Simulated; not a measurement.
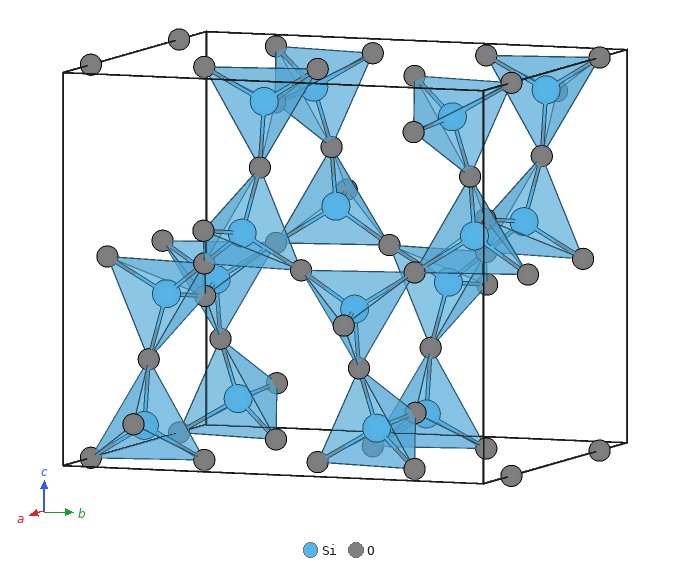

This polyhedral model is shown slightly off an axis. The conventional unit cell is drawn as a box.

SiO₂, space group Cmce (No. 64), a = 9.02 Å, b = 10.25 Å, c = 8.99 Å, α = 90.00°, β = 90.00°, γ = 90.00°.

Level of theory and settings: DFT LDA, scalar-relativistic, plane waves, PAW, a basis cut at 420 eV, k-points about 0.23 Å⁻¹ apart, Gaussian smearing of 0.02 eV, no spin polarisation.

Q: Does it come out as a metal, or with a gap?

A: An insulator at this level, with a gap of 5.35 eV on the k-mesh (the true edges may lie between mesh points, so the gap can be somewhat smaller).

Q: How far is the cell from zero pressure?

A: The computed pressure is -1.3 GPa (stretched: it would shrink).

Origin of the cell: a structure listed in the Materials Project. Earlier steps of the study, as a rule a relaxation of our own, may have changed the cell and positions, so they can lie some per cent off the listed ones. It was run through an electronic-structure code as a DFT input.

Run time: the LDA single point behind this (24 atoms in its input) took 37 s of wall time on 4 threads of Intel Xeon at 2.5 GHz (Skylake/Cascade Lake), with a peak memory of 1.4 GiB. The host was shared, and the program was a development build.
